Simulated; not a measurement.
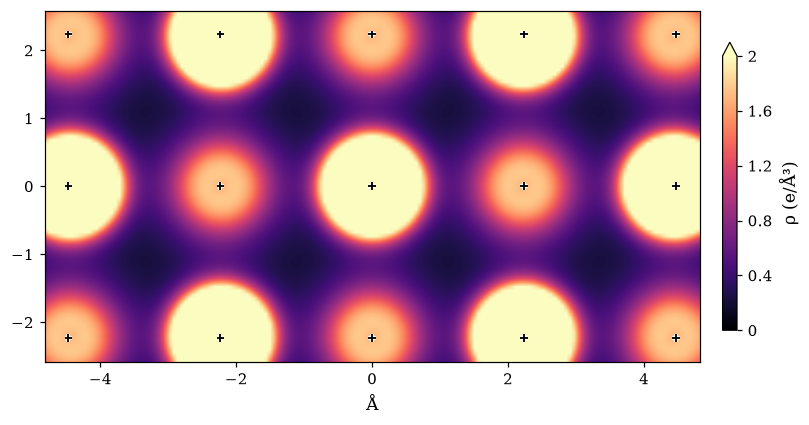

The valence charge density (pseudo) on a plane through atoms (crosses mark nuclei in the plane).

Computed with an electronic-structure code, Kohn-Sham DFT of a periodic cell, LDA, built-in PAW.

Candidates:
A. Cu$_{2}$O, a = 4.29 Å, b = 4.29 Å, c = 4.29 Å, α = 90.00°, β = 90.00°, γ = 90.00°. Space group Pn-3m; computed pressure about −10 GPa in this cell.
B. FeGe, a = 5.10 Å, b = 5.10 Å, c = 4.20 Å, α = 90.00°, β = 90.00°, γ = 120.00°. Space group P6/mmm; a cell that goes back to a database of computed crystals (as listed there, or changed since), not necessarily the ambient phase; computed pressure about −20 GPa in this cell; spin-polarised.
C. NbC, a = 4.47 Å, b = 4.47 Å, c = 4.47 Å, α = 90.00°, β = 90.00°, γ = 90.00°. Space group Fm-3m; computed pressure about −9 GPa in this cell.

Q: Which candidate gave the map?

A: Candidate C: NbC on the (010) plane of the conventional cell, which holds Nb and C. Nb–C (2.23 Å): ρ is about 0.56 e/Å³ halfway.

Wall time of the runs: LDA band structure (2 atoms), 2.6 s; LDA single point (2 runs, 6 atoms), 4 to 22 s each. They ran on one thread of Intel Xeon at 2.3 GHz. Each time covers all that its run computed. The hosts were shared, so the times are rough. The program was a development build.
